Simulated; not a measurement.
# Ni (Im-3m): settings compared, part 2 of 2

Earlier steps stand in the parts before.

## (4) Relaxation of cell and atoms, RPBE, collinear spin, ferromagnetic start

File input.yaml:

```yaml
crystal:
  lattice:
    - [-1.38371547, 1.38371547, 1.38371547]
    - [1.38371547, -1.38371547, 1.38371547]
    - [1.38371547, 1.38371547, -1.38371547]
  atoms:
    - { symbol: Ni, position: [0.0, 0.0, 0.0], spin: 1.0 }
hamiltonian:
  xc: rpbe
  pseudopotentials: { kind: paw }
magnetization:
  spin_polarized: true
kpoints:
  mp_grid: { grid: [13, 13, 13] }
scf:
  occupations: { method: fermi_dirac, width: 0.05 }
output:
  forces: true
  stress: true
  eigenvalues: true
relax:
  f_tol: 0.01
  max_steps: 40
  cell: { stress_tol: 0.05 }
```

Potentials or basis: built-in PAW.

Launch:

```sh
$ dft run input.yaml --threads 2 --pin off --max-ram 5632MiB --backend cpu --events-out ev --progress --plain --runs-dir out
```

Log:

```text
Warning: RAYON_NUM_THREADS=2 ignored (pool sized by the plan → 2); use --threads N
Engine: dft, x86_64-unknown-linux-gnu
Pseudopotentials: kind: paw
Pseudopotential: Ni, paw, valence charge 18, recommended cutoff 420 eV (normal), Ni.paw
Functional definition: RPBE
  parameter kappa = 0.804
  parameter beta = 0.06672455060314922
  exchange = rpbe_x(kappa = kappa, mu = beta*pi^2/3)
  correlation = pbe_c(beta = beta)
Crystal: 1 atoms, lattice volume = 10.597 Å³
Basis set: ecut = 420 eV, 201 PW (Γ), exchange–correlation on 36×36×36 points (8 copies of the dense FFT grid, shifted against one another)
Bands: 14, of which v1, the nominal top of the filled ones, is band 9 counted from 1 (8 counted from 0)
Symmetry: 48 space group operations
Space group: Im-3m (ITA 229), of the structure as read, at distance tolerance 2.2e-5 Å
Magnetic group: BNS 229.140 (UNI 1642), of the structure as read, at distance tolerance 2.2e-5 Å
k-points: 84 of 2197
Non-local potential: Ni, projectors of the file, l = 0: 3, l = 1: 2, l = 2: 3, l = 3: 1
PAW form: soft (Blöchl's): semilocal exchange-correlation on the pseudo side does not see the compensation charge
PAW frozen core: Ni, regenerated for the run's functional, and the local potential with it (the file was generated under x = pbe(κ = 0.804, μ = 0.2195149727645171), c = pbe(β = 0.06672455060314922))
PAW one-centre angular grid: Ni, 590 points (default); XC on 64 Gauss nodes
Initial density: superposition of atomic densities (chi_scale 0.1, normalization cell)
Starting moments: Σ|m| = 1 μB on 1 of 1 site
Initial wavefunctions: pseudopotential atomic-orbital guess
Functional: x = rpbe, c = pbe(β = 0.06672455060314922)
iter 1 solved again at ethr=2.94e-3 eV; its pass at ethr=3.10e-3 eV (dr2=5.30e-1 eV) is discarded
SCF iter   1: F=—  HF=-5843.704266 eV  |F-HF|=—  |Δ(HF+E_count)|=         —  Δρ=4.94e-2 (↑4.04e-2 ↓4.94e-2)  dr2=5.35e-1  dr2_m=6.54e-3  M=0.859 μB ∫|m|=0.910 μB  β_m=0.30  ethr=2.94e-3  ⟨swp⟩=1.0  Hψ=15992  notcnv=0
Mixer restart at iter 1: flushing history
preconditioner: auto → none  [metal: Δε(μ)=0.008 eV  Ē_g=16.410 eV  σ=0.050 eV  W_gap=0.04  n_scr=0 (ndim 8)  ℏωp=36.1 eV  f_vac=0.000  D(μ)=2.87/eV (n_scr^D=54)]
SCF iter   2: F=—  HF=-5843.678317 eV  |F-HF|=—  |Δ(HF+E_count)|=   2.59e-2  Δρ=4.06e-2 (↑3.02e-2 ↓4.06e-2)  dr2=2.23e-1  dr2_m=9.70e-3  M=0.786 μB ∫|m|=0.850 μB  β_m=0.24  ethr=2.94e-3  ⟨swp⟩=2.4  Hψ=3934  notcnv=0
SCF iter   3: F=—  HF=-5843.862818 eV  |F-HF|=—  |Δ(HF+E_count)|=         —  Δρ=4.18e-2 (↑1.81e-2 ↓4.18e-2)  dr2=3.40e-2  dr2_m=7.86e-2  M=0.666 μB ∫|m|=0.719 μB  β_m=0.24  ethr=1.24e-3  ⟨swp⟩=2.0  Hψ=4372  notcnv=0  defer=70
Mixer restart at iter 3: flushing history
SCF iter   4: F=—  HF=-5844.109073 eV  |F-HF|=—  |Δ(HF+E_count)|=   2.46e-1  Δρ=3.19e-2 (↑1.51e-2 ↓3.19e-2)  dr2=1.70e-2  dr2_m=4.98e-2  M=0.658 μB ∫|m|=0.715 μB  β_m=0.62  ethr=1.89e-4  ⟨swp⟩=2.6  Hψ=3881  notcnv=0  defer=72
SCF iter   5: F=—  HF=-5844.611869 eV  |F-HF|=—  |Δ(HF+E_count)|=   5.03e-1  Δρ=2.44e-2 (↑1.30e-2 ↓2.44e-2)  dr2=8.49e-2  dr2_m=3.89e-3  M=0.609 μB ∫|m|=0.675 μB  β_m=0.61  ethr=9.44e-5  ⟨swp⟩=2.8  Hψ=4642  notcnv=0  defer=72
SCF iter   6: F=—  HF=-5844.620089 eV  |F-HF|=—  |Δ(HF+E_count)|=   8.22e-3  Δρ=7.50e-3 (↑7.50e-3 ↓5.24e-3)  dr2=7.03e-3  dr2_m=1.61e-4  M=0.597 μB ∫|m|=0.668 μB  β_m=0.59  ethr=9.44e-5  ⟨swp⟩=2.7  Hψ=5295  notcnv=0  defer=76
SCF iter   7: F=—  HF=-5844.616954 eV  |F-HF|=—  |Δ(HF+E_count)|=   3.14e-3  Δρ=3.28e-3 (↑3.28e-3 ↓3.27e-3)  dr2=2.24e-3  dr2_m=1.28e-5  M=0.592 μB ∫|m|=0.662 μB  β_m=0.79  ethr=3.91e-5  ⟨swp⟩=2.1  Hψ=3918  notcnv=0  defer=82
SCF iter   8: F=—  HF=-5844.618346 eV  |F-HF|=—  |Δ(HF+E_count)|=   1.39e-3  Δρ=1.50e-3 (↑1.25e-3 ↓1.50e-3)  dr2=4.42e-4  dr2_m=3.32e-6  M=0.595 μB ∫|m|=0.663 μB  β_m=0.90  ethr=1.24e-5  ⟨swp⟩=2.4  Hψ=3478  notcnv=0  defer=86
SCF iter   9: F=—  HF=-5844.618413 eV  |F-HF|=—  |Δ(HF+E_count)|=   6.72e-5  Δρ=1.57e-4 (↑2.86e-5 ↓1.57e-4)  dr2=1.22e-6  dr2_m=7.78e-7  M=0.596 μB ∫|m|=0.663 μB  β_m=0.94  ethr=2.46e-6  ⟨swp⟩=2.2  Hψ=3096  notcnv=0  defer=86
SCF iter  10: F=—  HF=-5844.618414 eV  |F-HF|=—  |Δ(HF+E_count)|=   7.95e-8  Δρ=5.59e-5 (↑5.59e-5 ↓4.10e-5)  dr2=6.05e-7  dr2_m=6.46e-9  M=0.596 μB ∫|m|=0.663 μB  β_m=0.90  ethr=6.78e-9  ⟨swp⟩=2.1  Hψ=3654  notcnv=0  defer=86
[... 85 lines left out ...]
SCF iter   3: F=—  HF=-5844.647525 eV  |F-HF|=—  |Δ(HF+E_count)|=  1.76e-10  Δρ=1.79e-6 (↑1.79e-6 ↓1.73e-6)  dr2=5.70e-12  dr2_m=3.17e-10  M=0.620 μB ∫|m|=0.698 μB  β_m=0.35  ethr=1.00e-12  ⟨swp⟩=2.0  Hψ=3917  notcnv=0
SCF iter   4: F=—  HF=-5844.647525 eV  |F-HF|=—  |Δ(HF+E_count)|=  6.88e-10  Δρ=1.78e-6 (↑1.78e-6 ↓1.19e-6)  dr2=4.97e-10  dr2_m=9.50e-12  M=0.620 μB ∫|m|=0.698 μB  β_m=0.39  ethr=1.00e-12  ⟨swp⟩=2.1  Hψ=3752  notcnv=0
SCF iter   5: F=—  HF=-5844.647525 eV  |F-HF|=—  |Δ(HF+E_count)|=  1.17e-10  Δρ=6.27e-7 (↑6.27e-7 ↓5.10e-7)  dr2=7.01e-11  dr2_m=3.89e-13  M=0.620 μB ∫|m|=0.698 μB  β_m=0.70  ethr=1.00e-12  ⟨swp⟩=2.2  Hψ=3110  notcnv=0
SCF iter   6: F=—  HF=-5844.647525 eV  |F-HF|=—  |Δ(HF+E_count)|=  7.28e-12  Δρ=1.42e-7 (↑1.42e-7 ↓1.35e-7)  dr2=3.64e-12  dr2_m=7.86e-15  M=0.620 μB ∫|m|=0.698 μB  β_m=0.85  ethr=1.00e-12  ⟨swp⟩=1.0  Hψ=2352  notcnv=0
SCF iter   7: F=-5844.647525 eV  HF=-5844.647525 eV  |F-HF|=2.73e-12  |Δ(HF+E_count)|=  1.00e-11  Δρ=7.99e-8 (↑2.70e-8 ↓7.99e-8)  dr2=8.30e-13  dr2_m=1.13e-13  M=0.620 μB ∫|m|=0.698 μB  ethr=1.00e-12  ⟨swp⟩=3.0  Hψ=8227  notcnv=0
SCF 7 converged in 7 iterations: F = -5844.647525 eV  dr2 = 8.30e-13
relax step   7: F+E_penalty+E_count = -5844.64752474 eV  Δ(F+E_penalty+E_count) = -4.338e-9 eV  max|allowed force component| = 0.000e0 eV/Å  Δτ_max = 0.0000 Å  P = -0.002 GPa  Ω = 11.330 Å³  stress off target by 1.90e-3 GPa  SCF on the basis re-selected at this cell (its energy is not comparable with the rows above)  (7 SCF iters)
basis re-selected at this cell: Δ(F+E_penalty+E_count) = -4.338e-9 eV, ΔP = -0.002 GPa vs the last step (what re-selecting the basis moved, of the pressure what is left beyond the Pulay correction that the steps carried, after the strain that the cell walked since its last selection, with what the two solves' SCF thresholds leave and, on support functions, any second-order correction that the steps lacked; it is no measure of the basis error at this ecutwfc). This SCF's stress stands 1.90e-3 GPa from its target on what of the cell is left free (relax.cell.stress_tol is 5.00e-2 GPa) and its largest allowed force component is 0.00e0 eV/Å (relax.f_tol is 1.00e-2 eV/Å): within both
SCF converged after 7 iterations
Magnetization: 0.6203 μB (9.3101 up, 8.6899 down)
Absolute magnetization: 0.6991 μB (∫|ρ↑−ρ↓|, with the PAW one-centre terms)
Spin contamination: 0.0083 ħ² per cell (⟨S²⟩ above its minimum at these occupations)
Per-site moments (μB) at R_I (Å): [(0.6563297477366791, 1.0109004232350893)]
Free energy (F): -5844.647525 eV
Harris-Foulkes:  -5844.647525 eV  (|F-HF|=2.73e-12)
Internal energy: -5844.632623 eV  (E = F + TS)
E sigma→0 (E₀):  -5844.640074 eV
Entropy (-TS):   -0.014901 eV (-14.901 meV/atom)
Fermi energy:    17.291169 eV
--- Per-component energies (eV) ---
  E_band       = -296.133830
  E_kinetic    = 281.342857
  E_local      = -3505.837174  (includes V_loc(G=0)·N_el)
  E_nonlocal   = 636.792160
  E_hartree    = 1463.502150
  E_xc         = -84.327655
  E_vxc        = -108.575263  (∫ρ·V_xc dr)
  E_paw        = -1636.049623  (= ΣΔE_a)
  E_vpaw       = -526.861264  (= ΣTr[D̂ρ^β])
  E_aug_tail   = 0.000623  (compensation charges beyond the density's cutoff)
  E_ewald      = -3000.011615
  E_core_change = -0.044345  (= ΣΔE_core)
  E_smearing   = -0.014901  (= −TS)
  E_closure    = -0.000000  (closes the sum)
  Σ components = -5844.647525   (vs F -5844.647525, Δ=0.00e0)
--- Forces (eV/Å), atoms counted from 1 ---
  atom   1  Ni    -0.00000000     0.00000000     0.00000000
  max |Σ_I F_I| component: 8.42e-32 eV/Å
--- Stress (GPa, compression-positive) ---
       -0.001902       0.000000       0.000000
       -0.000000      -0.001902       0.000000
        0.000000      -0.000000      -0.001902
  P = ⅓ Tr σ = -0.0019 GPa (-0.019 kbar)
--- Band table (eV; the first three rows and the last of 168) ---
  k-point 0 ↑: bands = ["-86.2499", "-46.4492", "-46.4492", "-46.4492", "8.5848", "15.0315", "15.0315", "15.0315", "16.3750", "16.3750", "43.0796", "43.0796", "43.0796", "47.5471"]
  k-point 1 ↑: bands = ["-86.2481", "-46.4603", "-46.4531", "-46.4491", "8.8222", "14.9796", "15.0279", "15.1361", "16.3236", "16.3792", "41.1272", "42.5648", "42.7029", "45.9442"]
  k-point 2 ↑: bands = ["-86.2433", "-46.4911", "-46.4638", "-46.4489", "9.5138", "14.8377", "15.0008", "15.4341", "16.2191", "16.3931", "37.4010", "40.9893", "41.9600", "43.3086"]
  k-point 83 ↓: bands = ["-85.3817", "-45.7963", "-45.7946", "-45.7946", "13.6774", "13.6905", "17.7089", "17.7089", "17.7684", "25.8732", "26.9989", "26.9989", "32.5565", "33.1677"]
--- Relaxed structure (5 steps of the walk, 5 accepted, 2 SCFs on fresh bases) ---
  F+E_penalty+E_count = -5844.64752474 eV   max|allowed force component| = 0.000e0 eV/Å   (the final SCF, on the basis selected at the relaxed cell)
  cell:  # Å, volume = 11.3300 Å³
    - [-1.4148936520695405, 1.4148936520695405, 1.4148936520695405]
    - [1.4148936520695405, -1.4148936520695405, 1.4148936520695405]
    - [1.4148936520695405, 1.4148936520695405, -1.4148936520695405]
  atoms:
    - { symbol: Ni, position: [0.0, 0.0, 0.0] }
```

Run time: 6.4 s. Hardware: 2 threads of Intel Xeon Platinum 8488C (Sapphire Rapids), shared host; peak memory 0.36 GiB.

What came out:

```
Free energy                : -5844.6475 eV
Relaxed volume             : 11.33 Å³/atom
Relaxed cell               : a = 2.451 Å, b = 2.451 Å, c = 2.451 Å, α = 109.47°, β = 109.47°, γ = 109.47°
Space group after relaxing : Im-3m (No. 229)
Energy gained by relaxing  : 29.1 meV/atom
Ionic steps                : 7
Pressure after relaxing    : 0.0 GPa
Band gap on the k mesh     : none (metal or under the smearing width)
Net moment                 : 0.62 μB per cell
Absolute moment            : 0.70 μB per cell
Site moments               : Ni +0.66 μB
```

Step by step:
```
step  energy change (eV)  largest force (eV/Å)  volume (Å³)
   1              0.0000                0.0000        10.60
   2             -0.0207                0.0000        10.93
   3             -0.0287                0.0000        11.29
   4             -0.0288                0.0000        11.33
   5             -0.0291                0.0000        11.33
   6             -0.0291                0.0000        11.33
   7             -0.0291                0.0000        11.33
```

Final structure:
```
CELL_PARAMETERS angstrom
-1.41489 1.41489 1.41489
1.41489 -1.41489 1.41489
1.41489 1.41489 -1.41489
ATOMIC_POSITIONS crystal
Ni 0.00000 0.00000 0.00000
```

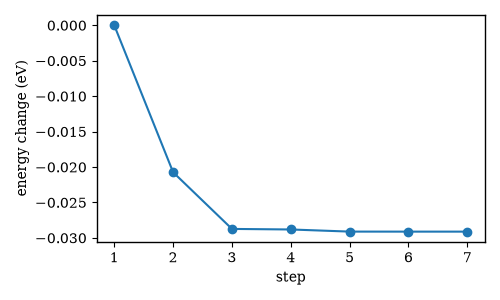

Energy along the run.

Caveat: the plane-wave basis is chosen anew once the cell has moved, so the energies of steps on either side of that aren't comparable. RPBE and its kin give volumes clearly too large for solids.

## (5) Overview

| level | gap on the mesh (eV) | pressure (GPa) | moment (μB) | V0 (Å³/atom) |
| --- | --- | --- | --- | --- |
| LDA | none | 0.0 | 0.24 | 10.06 |
| PBEsol | none | 0.0 | 0.58 | 10.48 |
| RPBE | none | 0.0 | 0.62 | 11.33 |

Alike in all rows: task relaxation of cell and atoms; potentials or basis built-in PAW; spin collinear, ferromagnetic start; cell relaxed; k mesh 13 × 13 × 13; cutoff (eV) 420; smearing fermi-dirac 0.05 eV.

Caveats: the plane-wave basis is chosen anew once the cell has moved, so the energies of steps on either side of that aren't comparable.

Absolute energies hang on the potentials; compare differences alone.
